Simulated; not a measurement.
Run report: CdS, geometry relaxation

The run: geometry relaxation of CdS (4 atoms in the cell). Method and program: DFT PBE, scalar-relativistic, plane waves, PAW, no spin polarisation.

The structure derives from an entry of the Crystallography Open Database. It belongs to a series of runs on one base structure; here: volume × 0.94, shape and atoms relaxed. Figures and captions count atoms from 1; the log counts them from 0 in places.

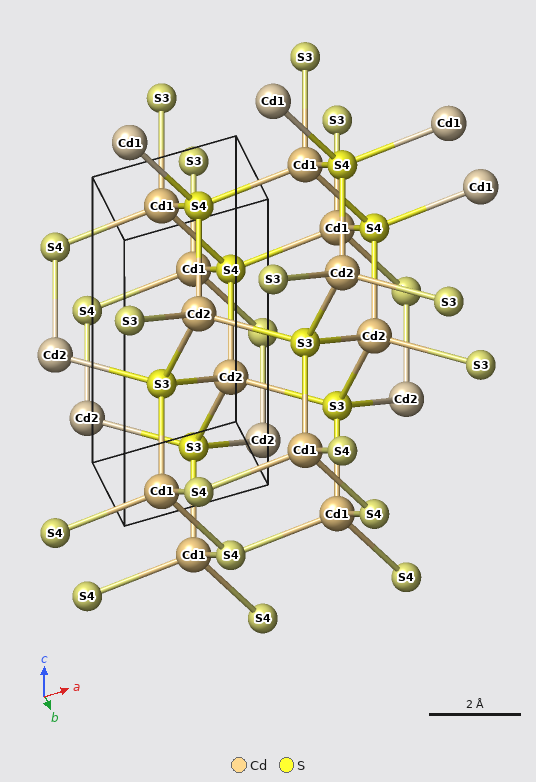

**Figure 1.** The structure as given in the input (ball-and-stick view of the cell of the calculation, repeated 2 × 2 × 1, seen at an oblique angle; neighbours outside the cell are drawn fainter; atoms are numbered from 1 in the order of the input). Near neighbours in the crystal (not all of them lie inside the picture): Cd has 4 S at 2.51 to 2.52 Å; S has 4 Cd at 2.51 to 2.52 Å.

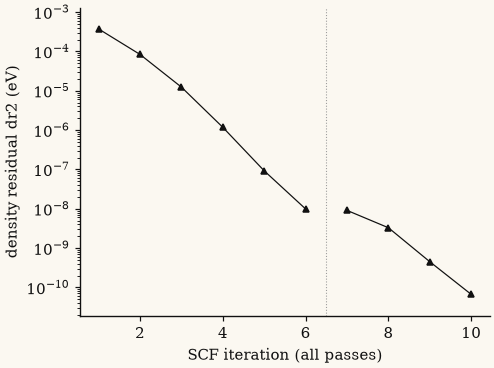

**Figure 2.** Convergence of the self-consistent field: density residual dr2 against the SCF iteration. The dotted lines part the SCF passes of the relaxation: geometry steps, rejected trials and re-solves on a re-selected basis. The passes take 6 and 4 iterations.

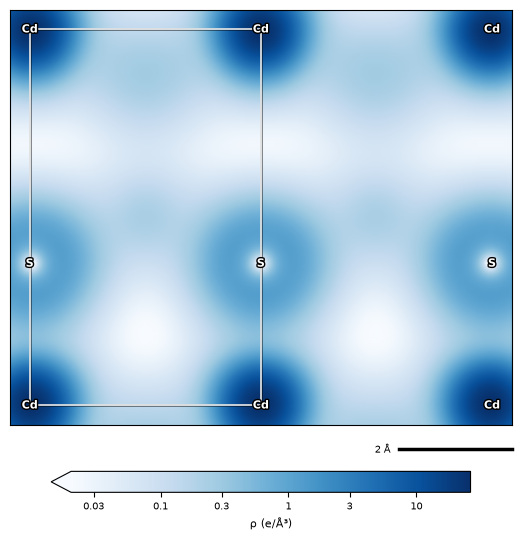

**Figure 3.** Valence electron density on the (010) plane of the conventional cell. Cd–S (2.52 Å): the density is about 0.43 e/Å³ at the midpoint. Away from the nuclei the density in this plane falls to 0.02 e/Å³ at its lowest. Core electrons are frozen (PAW), so the fields are smoothed inside the atomic spheres.

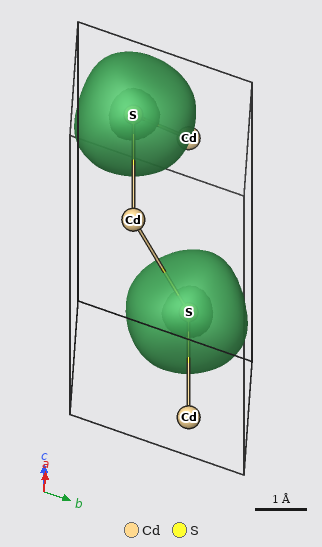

**Figure 4.** Isosurface of the electron localisation function at 0.65 (green), seen at an oblique angle. Core shells and regions of very low density are left out. Sticks mark near contacts. The outline is the cell set on symmetry axes. Along the contacts the grid gives the following. Cd–S (2.51 Å): the ELF is about 0.30 at the midpoint.

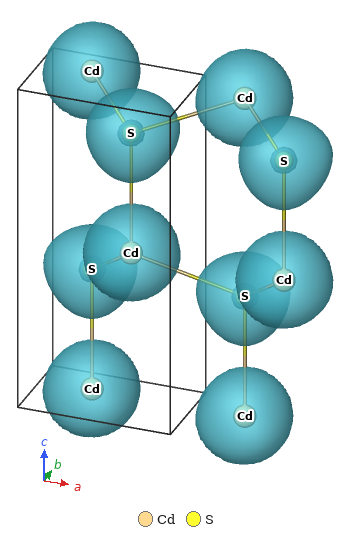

**Figure 5.** Isosurface of the valence pseudo-density at 0.6 e/Å³ (cyan), seen slightly off an axis. Sticks mark near contacts. The outline is the cell set on symmetry axes. At this value the density breaks into separate islands; it holds about 75 % of the electrons treated as valence (semicore included). It is pinched off along the Cd–S (2.51 Å) contacts. On the grid the lowest density along these lines, outside the cores, is 0.43 e/Å³ (Cd–S, 2.51 Å).

The input that produced these results follows, with the program's output.

## Input file
```yaml
crystal:
  lattice:
    - [4.1112828208, 0.0, 0.0]
    - [-2.0556414104, 3.560475365, 0.0]
    - [0.0, 0.0, 6.6885264415]
  atoms:
    - { symbol: Cd, position: [0.3333333333, 0.6666666667, -0.0008015542] }
    - { symbol: Cd, position: [0.6666666667, 0.3333333333, 0.4991984458] }
    - { symbol: S, position: [0.3333333333, 0.6666666667, 0.3758015542] }
    - { symbol: S, position: [0.6666666667, 0.3333333333, 0.8758015542] }
basis:
  ecutwfc: 420
kpoints:
  mp_grid: { grid: [6, 6, 4] }
hamiltonian:
  xc: pbe
scf:
  occupations: { method: gaussian, width: 0.02 }
output:
  forces: true
  stress: true
  eigenvalues: true
  write_density: true
  write_potential: true
  elf: true
  volumetric_format: npy
relax:
  adjacent_minimum: "off"
  f_tol: 0.01
  max_steps: 30
  cell: { stress_tol: 0.1, fix: [volume] }
```

Launched with:
```bash
dft run input.yaml --threads 1 --pin off --max-ram 2560MiB --backend cpu --events-out ev --progress --plain --runs-dir out
```

## Output
```
Engine: dft, aarch64-unknown-linux-gnu
Pseudopotentials: kind: paw
Pseudopotential: Cd, paw, valence charge 20, recommended cutoff 420 eV (normal), Cd.paw
Pseudopotential: S, paw, valence charge 6, recommended cutoff 420 eV (normal), S.paw
Functional definition: PBE
  parameter kappa = 0.804
  parameter beta = 0.06672455060314922
  exchange = pbe_x(kappa = kappa, mu = beta*pi^2/3)
  correlation = pbe_c(beta = beta)
Crystal: 4 atoms, lattice volume = 97.907 Å³
Basis set: ecut = 420 eV, 1919 PW (Γ), exchange–correlation on 60×60×90 points (8 copies of the dense FFT grid, shifted against one another)
Bands: 32, of which v1, the nominal top of the filled ones, is band 26 counted from 1 (25 counted from 0)
Symmetry: 12 space group operations
Space group: P63mc (ITA 186), of the structure as read, at distance tolerance 4.6e-5 Å
k-points: 21 of 144 (time reversal used)
Non-local potential: Cd, projectors of the file, l = 0: 3, l = 1: 2, l = 2: 2, l = 3: 1
Non-local potential: S, projectors of the file, l = 0: 2, l = 1: 2, l = 2: 2
PAW form: soft (Blöchl's): semilocal exchange-correlation on the pseudo side does not see the compensation charge
PAW one-centre angular grid: Cd, 590 points (default); XC on 64 Gauss nodes
PAW one-centre angular grid: S, 110 points (default); XC on 64 Gauss nodes
Initial density: superposition of atomic densities (neutral atoms: chi_scale 0, normalization atom), corrected by the library's trained network
Initial wavefunctions: pseudopotential atomic-orbital guess
Functional: x = pbe(κ = 0.804, μ = 0.2195149727645171), c = pbe(β = 0.06672455060314922)
SCF iter   1: F=—  HF=-18315.588806 eV  |F-HF|=—  |Δ(HF+E_count)|=         —  Δρ=6.15e-4  dr2=3.71e-4  ethr=1.77e-3  ⟨swp⟩=6.3  Hψ=2772  notcnv=0
preconditioner: auto → Resta (q_TF=auto, 2.455 Å⁻¹)  ε∞=4.7  [insulator: Δε(μ)=1.251 eV  Ē_g=11.735 eV  σ=0.020 eV  W_gap=1.00  n_scr=22 (ndim 8)  ℏωp=22.5 eV  f_vac=0.123  D(μ)=0.00/eV (n_scr^D=0)  ε∞_Penn≈4.7]
SCF iter   2: F=—  HF=-18315.590422 eV  |F-HF|=—  |Δ(HF+E_count)|=   1.62e-3  Δρ=2.83e-4  dr2=8.34e-5  ethr=7.14e-7  ⟨swp⟩=2.9  Hψ=1449  notcnv=0  defer=6
SCF iter   3: F=—  HF=-18315.590463 eV  |F-HF|=—  |Δ(HF+E_count)|=   4.13e-5  Δρ=1.22e-4  dr2=1.23e-5  ethr=1.60e-7  ⟨swp⟩=2.0  Hψ=819  notcnv=0  defer=6
SCF iter   4: F=—  HF=-18315.590494 eV  |F-HF|=—  |Δ(HF+E_count)|=   3.03e-5  Δρ=3.47e-5  dr2=1.17e-6  ethr=2.36e-8  ⟨swp⟩=2.0  Hψ=1015  notcnv=0  defer=6
iter 5 did not close the SCF: its close was put off for the readings that it lacked (scf_convergence_deferred on its scf_iter line)
SCF iter   5: F=-18315.590496 eV  HF=-18315.590496 eV  |F-HF|=1.13e-7  |Δ(HF+E_count)|=   2.66e-6  Δρ=9.97e-6  dr2=9.16e-8  ethr=2.25e-9  ⟨swp⟩=2.0  Hψ=1015  notcnv=0  defer=6
SCF iter   6: F=-18315.590497 eV  HF=-18315.590497 eV  |F-HF|=2.76e-9  |Δ(HF+E_count)|=   1.34e-7  Δρ=2.85e-6  dr2=9.83e-9  ethr=1.76e-10  ⟨swp⟩=8.5  Hψ=4335  notcnv=0
SCF 1 converged in 6 iterations: F = -18315.590497 eV  dr2 = 9.83e-9
  greatest PAW one-centre occupation: 1.000 electrons in one spin orbital (limit 2), on the Cd atom at site 1 (counted from 0), in its partial waves of l = 0
relax step   1: F+E_penalty+E_count = -18315.59049651 eV  Δ(F+E_penalty+E_count) = +0.000e0 eV  max|allowed force component| = 4.100e-3 eV/Å  Δτ_max = 0.0000 Å  P = +3.791 GPa  Ω = 97.907 Å³  fix = [volume]  reactions: volume +3.791 GPa  (6 SCF iters, dr2 threshold 1.00e-7 eV, accepted)
Initial density: handed on by an earlier stage of this run
Initial wavefunctions: pseudopotential atomic-orbital guess (no wavefunctions were taken with the density)
iter 1 solved again at ethr=1.13e-7 eV; its pass at ethr=3.10e-3 eV (dr2=5.90e-5 eV) is discarded
SCF iter   1: F=—  HF=-18315.590517 eV  |F-HF|=—  |Δ(HF+E_count)|=         —  Δρ=2.79e-6  dr2=9.06e-9  ethr=1.13e-7  ⟨swp⟩=3.0  Hψ=4568  notcnv=0
eigensolver tolerance schedule: the retry pair's looser diagonalisation over-reported the residual by 6510.04 of it (diagonalisation noise at 0.31 of the residual, at the tolerance the schedule requests for it); recorded, not acted on — ethr = c·dr2/N_el stays at c = 1.0e-1
preconditioner: auto → Resta (q_TF=auto, 2.455 Å⁻¹)  ε∞=4.7  [insulator: Δε(μ)=1.256 eV  Ē_g=11.729 eV  σ=0.020 eV  W_gap=1.00  n_scr=22 (ndim 8)  ℏωp=22.5 eV  f_vac=0.121  D(μ)=0.00/eV (n_scr^D=0)  ε∞_Penn≈4.7]
SCF iter   2: F=—  HF=-18315.590497 eV  |F-HF|=—  |Δ(HF+E_count)|=   2.04e-5  Δρ=1.66e-6  dr2=3.28e-9  ethr=1.74e-11  ⟨swp⟩=2.4  Hψ=1219  notcnv=0
SCF iter   3: F=—  HF=-18315.590497 eV  |F-HF|=—  |Δ(HF+E_count)|=   3.66e-9  Δρ=5.32e-7  dr2=4.48e-10  ethr=6.30e-12  ⟨swp⟩=2.1  Hψ=1039  notcnv=0
SCF iter   4: F=-18315.590497 eV  HF=-18315.590497 eV  |F-HF|=1.13e-10  |Δ(HF+E_count)|=  3.31e-10  Δρ=2.05e-7  dr2=6.63e-11  ethr=1.00e-12  ⟨swp⟩=6.2  Hψ=2953  notcnv=0
SCF 2 converged in 4 iterations: F = -18315.590497 eV  dr2 = 6.63e-11
  greatest PAW one-centre occupation: 1.000 electrons in one spin orbital (limit 2), on the Cd atom at site 0 (counted from 0), in its partial waves of l = 0
relax step   2: F+E_penalty+E_count = -18315.59049652 eV  Δ(F+E_penalty+E_count) = -3.998e-9 eV  max|allowed force component| = 4.101e-3 eV/Å  Δτ_max = 0.0000 Å  P = +3.791 GPa  Ω = 97.907 Å³  fix = [volume]  reactions: volume +3.791 GPa  stress off target by 4.90e-3 GPa on what of the cell is left free  SCF on the basis re-selected at this cell (its energy is not comparable with the rows above)  (4 SCF iters)
basis re-selected at this cell: Δ(F+E_penalty+E_count) = -3.998e-9 eV, ΔP = +0.000 GPa vs the last step (what re-selecting the basis moved, of the pressure what is left beyond the Pulay correction that the steps carried, after the strain that the cell walked since its last selection, with what the two solves' SCF thresholds leave and, on support functions, any second-order correction that the steps lacked; it is no measure of the basis error at this ecutwfc). This SCF's stress stands 4.90e-3 GPa from its target on what of the cell is left free (relax.cell.stress_tol is 1.00e-1 GPa) and its largest allowed force component is 4.10e-3 eV/Å (relax.f_tol is 1.00e-2 eV/Å): within both
SCF converged after 4 iterations
Free energy (F): -18315.590497 eV
Harris-Foulkes:  -18315.590497 eV  (|F-HF|=1.13e-10)
Internal energy: -18315.590497 eV  (E = F + TS)
E sigma→0 (E₀):  -18315.590497 eV
Fermi energy:    7.728167 eV
--- Per-component energies (eV) ---
  E_band       = -1005.134421
  E_kinetic    = 1224.833899
  E_local      = -7994.413541  (includes V_loc(G=0)·N_el)
  E_nonlocal   = 124.299143
  E_hartree    = 3674.743571
  E_xc         = -548.346280
  E_vxc        = -618.989065  (∫ρ·V_xc dr)
  E_paw        = -9367.482821  (= ΣΔE_a)
  E_vpaw       = -1090.352302  (= ΣTr[D̂ρ^β])
  E_aug_tail   = 0.000031  (compensation charges beyond the density's cutoff)
  E_ewald      = -5429.224498
  E_smearing   = -0.000000  (= −TS)
  E_closure    = -0.000000  (closes the sum)
  Σ components = -18315.590497   (vs F -18315.590497, Δ=0.00e0)
--- Forces (eV/Å), atoms counted from 1 ---
  atom   1  Cd     0.00000000     0.00000000     0.00410132
  atom   2  Cd     0.00000000    -0.00000000     0.00410132
  atom   3  S     -0.00000000     0.00000000    -0.00410129
  atom   4  S     -0.00000000    -0.00000000    -0.00410129
  max |Σ_I F_I| component: 6.65e-8 eV/Å
--- Stress (GPa, compression-positive) ---
        3.793362      -0.000000      -0.000000
       -0.000000       3.793362       0.000000
       -0.000000       0.000000       3.786018
  P = ⅓ Tr σ = 3.7909 GPa (37.909 kbar)
--- Band table (eV; the first three rows and the last of 21) ---
  k-point 0: bands = ["-94.2189", "-94.2189", "-55.2925", "-55.2923", "-55.2923", "-55.2922", "-55.2922", "-55.2918", "-5.3520", "-4.9047", "-0.6502", "-0.6437", "-0.6437", "-0.5557", "-0.5557", "-0.2072", "-0.2072", "-0.1110", "-0.1110", "0.2438", "2.6376", "6.3222", "6.3222", "7.0518", "7.1002", "7.1002", "8.3559", "9.9170", "13.5617", "13.5617", "13.8576", "14.6692"]
  k-point 1: bands = ["-94.2189", "-94.2189", "-55.2924", "-55.2923", "-55.2923", "-55.2922", "-55.2922", "-55.2919", "-5.2850", "-4.9676", "-0.6343", "-0.6343", "-0.6039", "-0.5722", "-0.5722", "-0.1901", "-0.1901", "-0.1220", "-0.1220", "-0.0451", "3.2787", "6.0529", "6.4295", "6.4295", "6.9790", "6.9790", "9.2410", "9.9945", "13.3791", "13.6301", "13.6301", "14.2226"]
  k-point 2: bands = ["-94.2189", "-94.2189", "-55.2923", "-55.2923", "-55.2923", "-55.2923", "-55.2922", "-55.2922", "-5.1243", "-5.1243", "-0.6068", "-0.6068", "-0.6068", "-0.6068", "-0.4193", "-0.4193", "-0.1530", "-0.1530", "-0.1530", "-0.1530", "4.6021", "4.6021", "6.6973", "6.6973", "6.6973", "6.6973", "9.9925", "9.9925", "13.2801", "13.2801", "13.9090", "13.9090"]
  k-point 20: bands = ["-94.2189", "-94.2189", "-55.2927", "-55.2927", "-55.2926", "-55.2926", "-55.2920", "-55.2920", "-4.8003", "-4.8003", "-0.4519", "-0.4519", "-0.4341", "-0.4341", "-0.2020", "-0.2020", "-0.1910", "-0.1910", "0.4073", "0.4073", "3.0040", "3.0040", "4.6028", "4.6028", "5.9459", "5.9459", "11.5328", "11.5328", "13.1999", "13.1999", "13.6158", "13.6158"]
--- Relaxed structure (1 steps of the walk, 1 accepted, 1 SCFs on fresh bases) ---
  F+E_penalty+E_count = -18315.59049652 eV   max|allowed force component| = 4.101e-3 eV/Å   (the final SCF, on the basis selected at the relaxed cell)
  cell:  # Å, volume = 97.9075 Å³
    - [4.111282820825781, 0.0, 0.0]
    - [-2.0556414104128904, 3.560475364977673, 0.0]
    - [0.0, 0.0, 6.6885264415]
  atoms:
    - { symbol: Cd, position: [0.33333333333333337, 0.6666666666666667, -0.0008015542] }
    - { symbol: Cd, position: [0.6666666666666665, 0.33333333333333337, 0.4991984458] }
    - { symbol: S, position: [0.33333333333333337, 0.6666666666666667, 0.3758015542] }
    - { symbol: S, position: [0.6666666666666665, 0.33333333333333337, 0.8758015542000002] }
```

## Trajectory as extended XYZ (Å, eV, eV/Å), 2 frames, from step=1 to step=2
```
4
Lattice="4.1113 0.0000 0.0000 -2.0556 3.5605 0.0000 0.0000 0.0000 6.6885" Properties=species:S:1:pos:R:3:forces:R:3 step=1 energy=-18315.59050 pressure_GPa=3.79
Cd    0.0000    2.3737   -0.0054    0.0000   0.0000   0.0041
Cd    2.0556    1.1868    3.3389    0.0000   0.0000   0.0041
S     0.0000    2.3737    2.5136    0.0000   0.0000  -0.0041
S     2.0556    1.1868    5.8578    0.0000   0.0000  -0.0041
4
Lattice="4.1113 0.0000 0.0000 -2.0556 3.5605 0.0000 0.0000 0.0000 6.6885" Properties=species:S:1:pos:R:3:forces:R:3 step=2 energy=-18315.59050 pressure_GPa=3.79
Cd    0.0000    2.3737   -0.0054    0.0000   0.0000   0.0041
Cd    2.0556    1.1868    3.3389    0.0000   0.0000   0.0041
S     0.0000    2.3737    2.5136    0.0000   0.0000  -0.0041
S     2.0556    1.1868    5.8578    0.0000   0.0000  -0.0041
```

## Summary

```csv
quantity,value
outcome,converged
space group (tolerance 0.01 Å),P6₃mc (186)
electrons treated,52
free energy,−18315.5905 eV
Fermi energy,7.728 eV
gap on the k-point mesh,1.26 eV
pressure,3.79 GPa
final volume,97.91 Å³
largest force (length of the vector) at the end,0.004 eV/Å
final cell,"a = 4.111 Å, b = 4.111 Å, c = 6.689 Å, α = 90.00°, β = 90.00°, γ = 120.00°"
hardware,"1 thread of Arm Neoverse V2, 24 GiB of memory available, shared host"
wall time,12 s
peak memory,0.34 GiB
```
